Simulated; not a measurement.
# Two runs on In2S3

System: In2S3 (R-3c, 10 atoms in the cell).
Method of run 1: DFT PBE, scalar-relativistic, plane waves, PAW, no spin polarisation.

The structure derives from an entry of the Crystallography Open Database. Text and figures count atoms from 1; the logs count them from 0 in places.

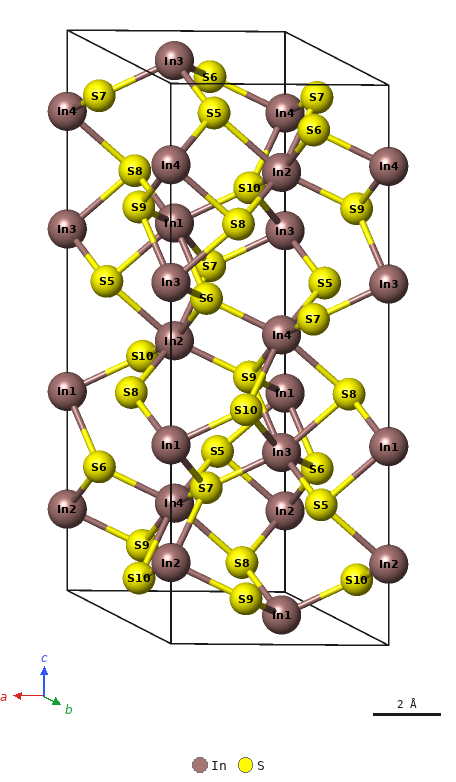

**Figure 1.** The structure (ball-and-stick view of the cell 3 times as large as that of the calculation, set on its symmetry axes, seen at an oblique angle; atoms are numbered from 1 in the order of the input). Near neighbours in the crystal (not all of them lie inside the picture): In has 6 S at 2.51 to 2.75 Å; S has 4 In at 2.51 to 2.75 Å.

### Input file, run 1
```yaml
crystal:
  lattice:
    - [3.2805, 1.8939975581, 5.8566666667]
    - [-3.2805, 1.8939975581, 5.8566666667]
    - [0.0, -3.7879951162, 5.8566666667]
  atoms:
    - { symbol: In, position: [0.355, 0.355, 0.355] }
    - { symbol: In, position: [0.145, 0.145, 0.145] }
    - { symbol: In, position: [0.645, 0.645, 0.645] }
    - { symbol: In, position: [0.855, 0.855, 0.855] }
    - { symbol: S, position: [0.56, 0.94, 0.25] }
    - { symbol: S, position: [0.25, 0.56, 0.94] }
    - { symbol: S, position: [0.94, 0.25, 0.56] }
    - { symbol: S, position: [0.44, 0.06, 0.75] }
    - { symbol: S, position: [0.75, 0.44, 0.06] }
    - { symbol: S, position: [0.06, 0.75, 0.44] }
basis:
  ecutwfc: 420
kpoints:
  mp_grid: { grid: [6, 6, 6] }
hamiltonian:
  xc: pbe
scf:
  occupations: { method: gaussian, width: 0.01 }
output:
  forces: true
  stress: true
  eigenvalues: true
  populations: true
```

Launched with:
```bash
dft run input.yaml --threads 2 --pin off --max-ram 5120MiB --backend cpu --events-out ev --progress --plain --runs-dir out
```

Hardware: 2 threads of Arm Neoverse V1, 24 GiB of memory available, shared host.

### Output, shortened to warnings, some set-up lines, iterations and results (run 1)
```
Basis set: ecut = 420 eV, 4243 PW (Γ), exchange–correlation on 96×96×96 points (8 copies of the dense FFT grid, shifted against one another)
Symmetry: 12 space group operations
k-points: 32 of 216
Initial density: superposition of atomic densities (neutral atoms: chi_scale 0, normalization atom), corrected by the library's trained network
[...]
SCF iter   1: F=—  HF=-27808.767022 eV  |F-HF|=—  |Δ(HF+E_count)|=         —  Δρ=1.09e-3  dr2=1.98e-3  ethr=1.77e-3  ⟨swp⟩=7.5  Hψ=7276  notcnv=0  defer=8
SCF iter   2: F=—  HF=-27808.768129 eV  |F-HF|=—  |Δ(HF+E_count)|=   1.11e-3  Δρ=6.22e-4  dr2=5.68e-4  ethr=2.25e-6  ⟨swp⟩=2.5  Hψ=3591  notcnv=0  defer=172
SCF iter   3: F=—  HF=-27808.768638 eV  |F-HF|=—  |Δ(HF+E_count)|=   5.09e-4  Δρ=1.14e-4  dr2=3.18e-5  ethr=6.46e-7  ⟨swp⟩=2.0  Hψ=2464  notcnv=0  defer=172
SCF iter   4: F=—  HF=-27808.768538 eV  |F-HF|=—  |Δ(HF+E_count)|=   9.95e-5  Δρ=4.56e-5  dr2=5.77e-6  ethr=3.62e-8  ⟨swp⟩=2.1  Hψ=2622  notcnv=0  defer=172
SCF iter   5: F=—  HF=-27808.768545 eV  |F-HF|=—  |Δ(HF+E_count)|=   6.54e-6  Δρ=1.12e-5  dr2=4.79e-7  ethr=6.56e-9  ⟨swp⟩=2.0  Hψ=2311  notcnv=0  defer=172
SCF iter   6: F=-27808.768546 eV  HF=-27808.768546 eV  |F-HF|=5.78e-8  |Δ(HF+E_count)|=   6.50e-7  Δρ=4.60e-6  dr2=5.16e-8  ethr=1.14e-10  ⟨swp⟩=10.9  Hψ=8071  notcnv=0
SCF 1 converged in 6 iterations: F = -27808.768546 eV  dr2 = 5.16e-8
SCF converged after 6 iterations
Free energy (F): -27808.768546 eV
Harris-Foulkes:  -27808.768546 eV  (|F-HF|=5.78e-8)
Internal energy: -27808.768546 eV  (E = F + TS)
E sigma→0 (E₀):  -27808.768546 eV
Fermi energy:    7.378912 eV
--- Per-component energies (eV) ---
  E_band       = -152.499141
  E_kinetic    = 1619.818357
  E_local      = -5722.093361  (includes V_loc(G=0)·N_el)
  E_nonlocal   = 1648.014915
  E_hartree    = 2242.042601
  E_xc         = -1441.565589
  E_vxc        = -919.815944  (∫ρ·V_xc dr)
  E_paw        = -20234.544314  (= ΣΔE_a)
  E_vpaw       = -1262.512451  (= ΣTr[D̂ρ^β])
  E_aug_tail   = 0.000117  (compensation charges beyond the density's cutoff)
  E_ewald      = -5920.441271
  E_smearing   = -0.000000  (= −TS)
  E_closure    = -0.000000  (closes the sum)
  Σ components = -27808.768546   (vs F -27808.768546, Δ=0.00e0)
--- Forces (eV/Å), atoms counted from 1 ---
  atom   1  In     0.00000000     0.00000000    -0.34736341
  atom   2  In     0.00000000    -0.00000000     0.34736341
  atom   3  In    -0.00000000    -0.00000000     0.34736341
  atom   4  In    -0.00000000     0.00000000    -0.34736341
  atom   5  S     -0.67918390    -0.00000000    -0.00000000
  atom   6  S      0.33959195    -0.58819051    -0.00000000
  atom   7  S      0.33959195     0.58819051    -0.00000000
  atom   8  S      0.67918390    -0.00000000    -0.00000000
  atom   9  S     -0.33959195     0.58819051     0.00000000
  atom  10  S     -0.33959195    -0.58819051    -0.00000000
  max |Σ_I F_I| component: 1.67e-16 eV/Å
--- Stress (GPa, compression-positive) ---
        4.408466       0.000000      -0.000000
       -0.000000       4.408466       0.000000
        0.000000       0.000000       3.238557
  P = ⅓ Tr σ = 4.0185 GPa (40.185 kbar)
--- Löwdin populations: 10 sites ---
  site symbol       q [e]
     0     In     12.4903
     1     In     12.4903
     2     In     12.4903
     3     In     12.4903
     4      S      6.2933
     5      S      6.2933
     6      S      6.2933
     7      S      6.2933
     8      S      6.2933
     9      S      6.2933
  spilling = 0.003175 (of n_electrons = 88.000000)
```

For run 2 the input was changed thus:
```diff
-  mp_grid: { grid: [6, 6, 6] }
+  mp_grid: { grid: [6, 6, 6], shift: [0.5, 0.5, 0.5] }
+  mixing: { preconditioner: none }
-  populations: true
```

Predict how the results change.

The free energy of run 2 is 0.05 meV per atom lower, which comes mainly from the change of mesh; a solver setting shouldn't move a converged energy. The gap on the mesh goes from 0.57 to 0.93 eV. The number of SCF iterations is the same. The irreducible k-points go from 32 to 28.

### Output, shortened to warnings, some set-up lines, iterations and results (run 2)
```
Basis set: ecut = 420 eV, 4243 PW (Γ), exchange–correlation on 96×96×96 points (8 copies of the dense FFT grid, shifted against one another)
Symmetry: 12 space group operations
k-points: 28 of 216
Initial density: superposition of atomic densities (neutral atoms: chi_scale 0, normalization atom), corrected by the library's trained network
[...]
SCF iter   1: F=—  HF=-27808.767310 eV  |F-HF|=—  |Δ(HF+E_count)|=         —  Δρ=1.09e-3  dr2=1.99e-3  ethr=1.77e-3  ⟨swp⟩=7.4  Hψ=6253  notcnv=0  defer=5
SCF iter   2: F=—  HF=-27808.768693 eV  |F-HF|=—  |Δ(HF+E_count)|=   1.38e-3  Δρ=5.42e-4  dr2=3.63e-4  ethr=2.26e-6  ⟨swp⟩=2.7  Hψ=3158  notcnv=0  defer=147
SCF iter   3: F=—  HF=-27808.769014 eV  |F-HF|=—  |Δ(HF+E_count)|=   3.20e-4  Δρ=2.63e-4  dr2=7.74e-5  ethr=4.13e-7  ⟨swp⟩=2.0  Hψ=2570  notcnv=0  defer=119
SCF iter   4: F=—  HF=-27808.769041 eV  |F-HF|=—  |Δ(HF+E_count)|=   2.78e-5  Δρ=3.61e-5  dr2=1.73e-6  ethr=8.80e-8  ⟨swp⟩=2.0  Hψ=2112  notcnv=0  defer=119
SCF iter   5: F=—  HF=-27808.769043 eV  |F-HF|=—  |Δ(HF+E_count)|=   1.82e-6  Δρ=1.27e-5  dr2=3.75e-7  ethr=1.97e-9  ⟨swp⟩=2.0  Hψ=2597  notcnv=0  defer=119
SCF iter   6: F=-27808.769043 eV  HF=-27808.769043 eV  |F-HF|=1.78e-9  |Δ(HF+E_count)|=   5.05e-8  Δρ=3.03e-6  dr2=2.32e-8  ethr=1.14e-10  ⟨swp⟩=9.8  Hψ=6523  notcnv=0
SCF 1 converged in 6 iterations: F = -27808.769043 eV  dr2 = 2.32e-8
SCF converged after 6 iterations
Free energy (F): -27808.769043 eV
Harris-Foulkes:  -27808.769043 eV  (|F-HF|=1.78e-9)
Internal energy: -27808.769043 eV  (E = F + TS)
E sigma→0 (E₀):  -27808.769043 eV
Fermi energy:    7.519339 eV
--- Per-component energies (eV) ---
  E_band       = -152.493408
  E_kinetic    = 1619.811449
  E_local      = -5722.100850  (includes V_loc(G=0)·N_el)
  E_nonlocal   = 1648.018007
  E_hartree    = 2242.048533
  E_xc         = -1441.568658
  E_vxc        = -919.819039  (∫ρ·V_xc dr)
  E_paw        = -20234.536369  (= ΣΔE_a)
  E_vpaw       = -1262.499193  (= ΣTr[D̂ρ^β])
  E_aug_tail   = 0.000117  (compensation charges beyond the density's cutoff)
  E_ewald      = -5920.441271
  E_smearing   = -0.000000  (= −TS)
  E_closure    = 0.000000  (closes the sum)
  Σ components = -27808.769043   (vs F -27808.769043, Δ=0.00e0)
--- Forces (eV/Å), atoms counted from 1 ---
  atom   1  In     0.00000000     0.00000000    -0.34690234
  atom   2  In     0.00000000     0.00000000     0.34690234
  atom   3  In    -0.00000000    -0.00000000     0.34690234
  atom   4  In    -0.00000000     0.00000000    -0.34690234
  atom   5  S     -0.67863198     0.00000000     0.00000000
  atom   6  S      0.33931599    -0.58771254    -0.00000000
  atom   7  S      0.33931599     0.58771254     0.00000000
  atom   8  S      0.67863198     0.00000000    -0.00000000
  atom   9  S     -0.33931599     0.58771254    -0.00000000
  atom  10  S     -0.33931599    -0.58771254    -0.00000000
  max |Σ_I F_I| component: 1.11e-16 eV/Å
--- Stress (GPa, compression-positive) ---
        4.414796       0.000000       0.000000
        0.000000       4.414796       0.000000
        0.000000      -0.000000       3.240886
  P = ⅓ Tr σ = 4.0235 GPa (40.235 kbar)
```

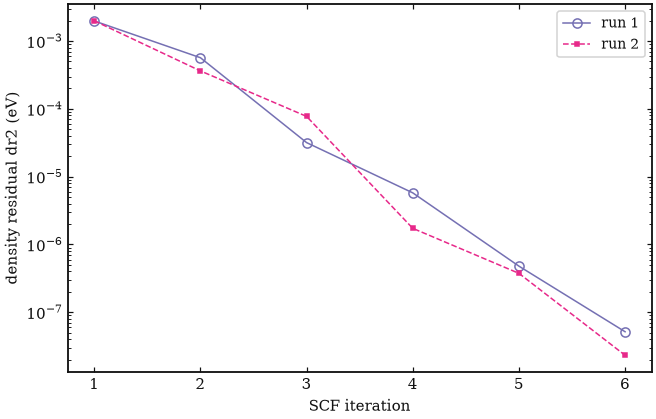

**Figure 2.** Convergence of the two runs: density residual dr2 against the SCF iteration. Run 1 takes 6 iterations in all, and run 2 takes 6.

### The two runs side by side

```tsv
quantity	run 1	run 2
outcome	converged	converged
free energy per atom (eV)	−2780.8769	−2780.8769
gap on the mesh (eV)	0.57	0.93
pressure (GPa)	4.02	4.02
largest force (eV/Å)	0.679	0.679
SCF iterations	6	6
irreducible k-points	32	28
plane waves at Γ	4243	4243
wall time (shared host)	15 s	11 s
```
